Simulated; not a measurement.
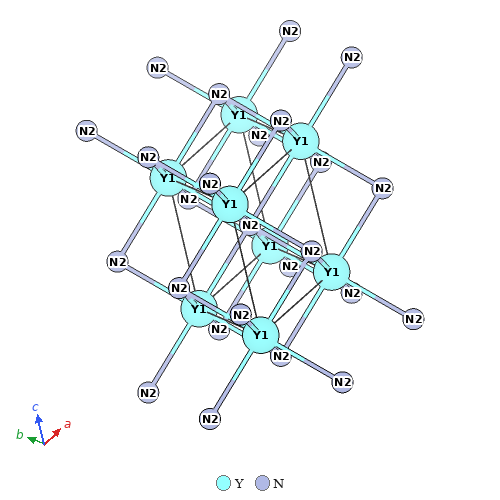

The system is YN (Fm-3m, No. 225; 2 atoms in the cell); the picture shows the reference structure. The cell is strained homogeneously, by one strain along x and y and another along z, with fractional coordinates fixed (x, y and z along the cube axes). The first coordinate is: strain along x and y; the second: strain along z. Grid: 5 × 5 points. Energies: meV/atom, counted from the lowest grid point. The reference cell is the one listed in the database, not relaxed at this level. These are results of DFT LDA, scalar-relativistic, plane waves, PAW, not measurements. Settings: cutoff 420 eV, k-mesh 12×12×12, gaussian smearing 0.03 eV, no spin polarisation.

Its coordinates:

```xyz
2
Lattice="0.0000 2.4385 2.4385 2.4385 0.0000 2.4385 2.4385 2.4385 0.0000" Properties=species:S:1:pos:R:3 pbc="T T T"
Y     0.0000    0.0000    0.0000
N     2.4385    2.4385    2.4385
```

Range: strain along x and y from −8 to 8 %; strain along z from −8 to 8 %.

**What landscape does the calculation give?**

The lowest grid point is at strain along x and y = 0 %, strain along z = 0 %. The bottom of the well lies between grid points, at about strain along x and y = −1 %, strain along z = −1 %, about 9.1 meV/atom lower on the interpolated surface. No other kind of well shows on this grid. The highest grid point, strain along x and y = 8 %, strain along z = 8 %, lies 455 meV/atom above the lowest. Round the minimum the valley is somewhat tilted: raising strain along x and y shifts the best value of strain along z downwards (coupling k₁₂/√(k₁₁k₂₂) about 0.3).

```
strain along z ↓, strain along x and y →   −8   −4    0    4    8
                                       8  255   90  109  246  455
                                       4  226   42   41  157  345
                                       0  229   24    0   93  258
                                      −4  284   55    6   74  215
                                      −8  419  162   87  129  245
```

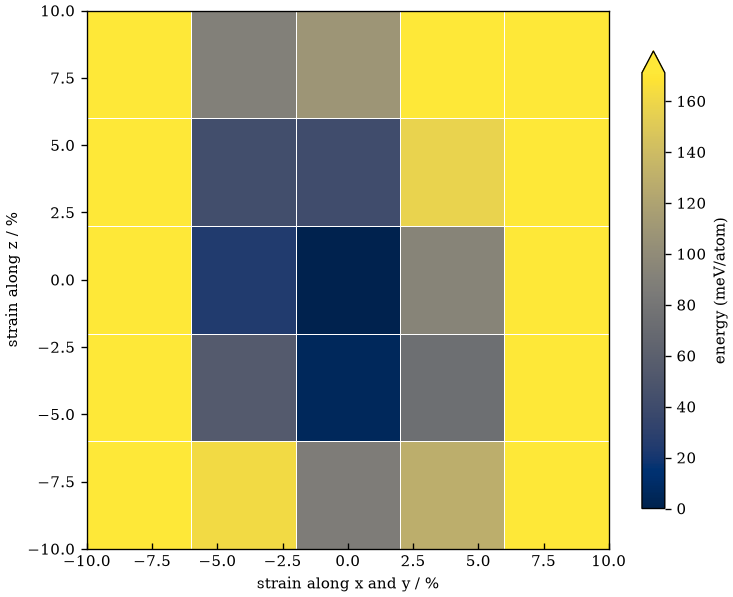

Drawn: one coloured cell a grid point, one colour for all values above the top of the scale.
